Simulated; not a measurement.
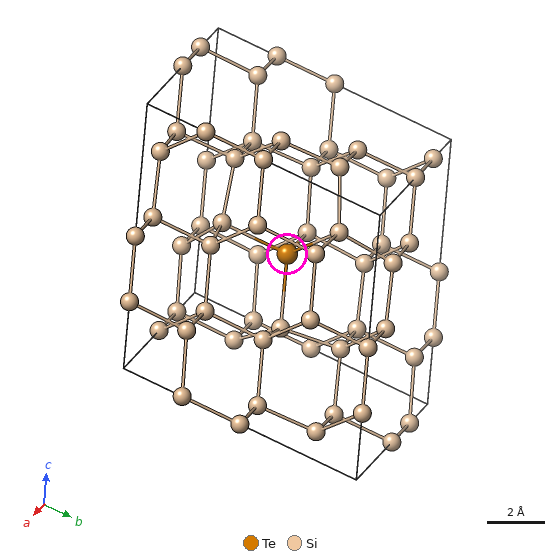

Ball-and-stick drawing of the structure, looking slightly off an axis. The frame is the supercell; atoms at its boundary are shown with their periodic copies. The host is Si, in a cell of 32 sites, and the cell is neutral. A ring marks the defect's site.

Identify the point defect.

Answer. Tellurium on a silicon site (a substitutional impurity). It is bonded to four Si in a tetrahedral arrangement at about 2.6 Å.

The atoms were relaxed in the host's cell with DFT r2SCAN, scalar-relativistic, plane waves, PAW.

Run time: the r2SCAN relaxation behind this (32 atoms in its input) took 3.3 min (wall time) on 8 threads of AMD EPYC (Zen 3), with a peak memory of 2.3 GiB. The machine was shared, so the time is rough. The program was a development build.
